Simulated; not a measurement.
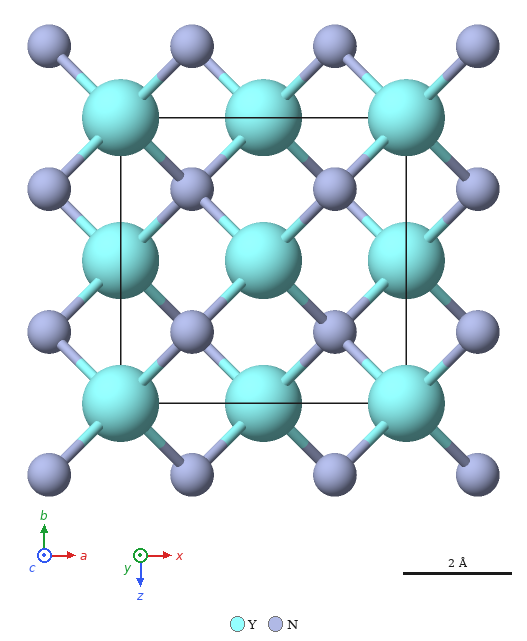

Solid YN (F-43m): the cell is strained along z alone, with the atoms kept at their fractional coordinates. x, y and z are the Cartesian axes of the input. The picture shows the reference cell. Style: ball-and-stick. Shown: the conventional cell (4 times the calculation's cell), along the c axis. Lengths and directions refer to the drawn axes.

All numbers below come from DFT r2SCAN, scalar-relativistic, plane waves, PAW. Settings: plane-wave cutoff 500 eV; k-point mesh 10 × 10 × 10; occupations gaussian; smearing width 0.05 eV; no spin polarisation. Energies (free energies at the smearing named) are counted from the cell as listed in its source, which wasn't relaxed.

The input:
```yaml
crystal:
  lattice:
    - [0.0, 2.647993, 2.647993]
    - [2.647993, 0.0, 2.647993]
    - [2.647993, 2.647993, 0.0]
  atoms:
    - { symbol: "Y", position: [0.0, 0.0, 0.0] }
    - { symbol: "N", position: [0.75, 0.75, 0.75] }
basis:
  ecutwfc: 500
kpoints:
  mp_grid: { grid: [10, 10, 10] }
hamiltonian:
  xc: r2scan
scf:
  occupations: { method: gaussian, width: 0.05 }
output:
  forces: true
  stress: true
  eigenvalues: true
```

Launched with:
```bash
dft run input.yaml --threads 1 --pin off --max-ram 1228MiB --backend cpu --events-out ev --progress --plain --runs-dir out
```

What energies does the calculation give (the strain: −0.060, −0.030, 0.000, 0.015, 0.045)?

| strain | ΔE (meV/atom) |
| --- | --- |
| −0.060 | 14.7 |
| −0.030 | 0.5 |
| 0.000 | 0.0 |
| 0.015 | 5.0 |
| 0.045 | 25.6 |

Of the computed points the lowest is at the strain 0.00, 0.0 meV/atom. The unrelaxed reference is under a pressure of −1.9 GPa, which tilts the curve. The distortion takes the space group from F-43m to I-4m2. At the strain −0.06 the cell of the drawing goes b 5.296 → 4.978 Å.

As a plot:

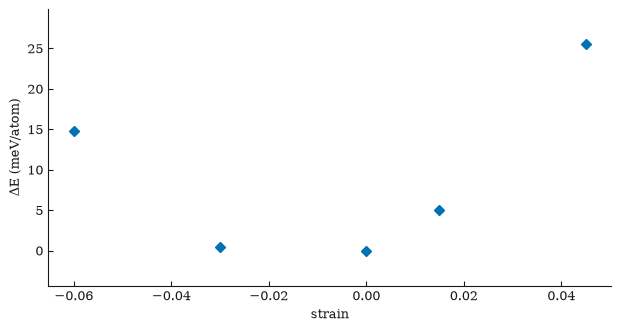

Time and hardware: 5 of the runs behind this (r2SCAN single point; inputs of 2 atoms) took 2.1 to 4.5 s of wall time each (median 4.2 s), on one thread (processor not recorded). The program was a development build.
